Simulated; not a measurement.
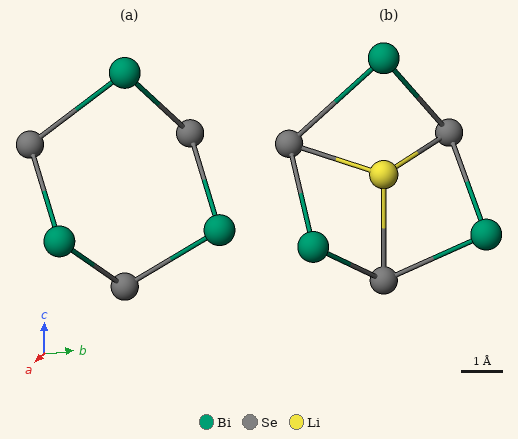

Left: perfect Bi2Se3. Right: the same region with one point defect, after relaxing the atoms in a supercell of 35 sites. Style: ball-and-stick. Shown: the atoms within 4.6 Å of one point, in a slice 3.4 Å thick across the line of sight, slightly off an axis.

All numbers below come from an electronic-structure code, DFT PBE, scalar-relativistic, plane waves, PAW. (plane-wave cutoff 420 eV; k-point mesh 2 × 2 × 2; occupations gaussian; smearing width 0.01 eV; collinear spin) The cell is small and the k-mesh coarse, so the numbers are rough. The axes drawn are those of the host's conventional cell.

> Which defect is it?

An extra lithium atom is put between the host's atoms (an interstitial).

The charge state of the cell is 0.

> How does the lattice respond?

The Li atom starts with 4 Se at 2.55 to 2.63 Å, 4 Bi at 2.59 to 2.91 Å around its place and ends with 4 Se at 2.51 to 2.71 Å, 4 Bi at 2.97 Å. Of the host's atoms, a bismuth atom moves furthest from its site, by 0.37 Å. The Li atom itself moves about 0.34 Å from where it was put, the exact value depending on how a shift of the host is counted.

Limits of the set-up: without a dispersion correction the spacing of layers or molecules that only dispersion holds together is unreliable.

Wall time of the runs, where recorded: PBE single point (35 atoms), 75 s on 4 threads of AMD EPYC (Zen 3); PBE relaxation (36 atoms), 16 min on 4 threads of AMD EPYC 7R43 (Zen 3). This isn't a like-for-like benchmark. The machines were shared, so the times are rough. The program was a development build.
